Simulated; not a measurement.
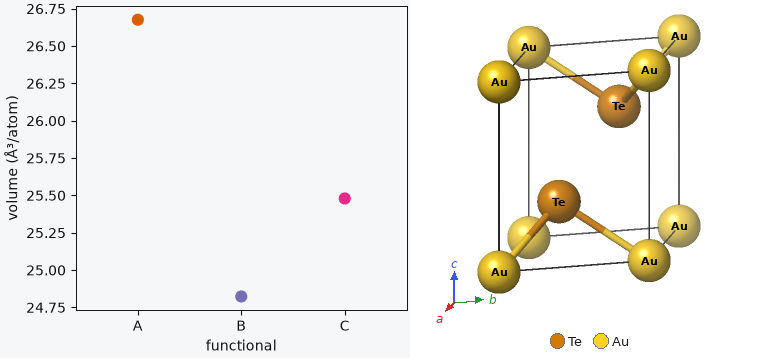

Plotted: volume by functional for Te₂Au, space group P-3m1 (No. 164). The labels are replaced by letters. In alphabetical order the cases are: LDA; PBE; PBE+D3(BJ). The conventional cell is drawn beside the plot.

The cell holds 3 atoms.

Method: volume and cell lengths of one structure relaxed by several density functionals; plane waves with PAW datasets, Γ-centred k mesh. All runs: no spin polarisation.

| setting | value |
| --- | --- |
| occupations | Gaussian |
| smearing width | 0.1 eV |

The space group named is that of the starting cell.

Q: Which letter stands for which functional?

A: A: PBE (26.7 Å³/atom); B: LDA (24.8 Å³/atom); C: PBE+D3(BJ) (25.5 Å³/atom).

Timing: 3 of the runs behind this (inputs of 3 atoms) took 72 to 85 s of wall time each, on one thread of Arm Neoverse V1 or Arm Neoverse V2. The hosts were shared, and the program was a development build.
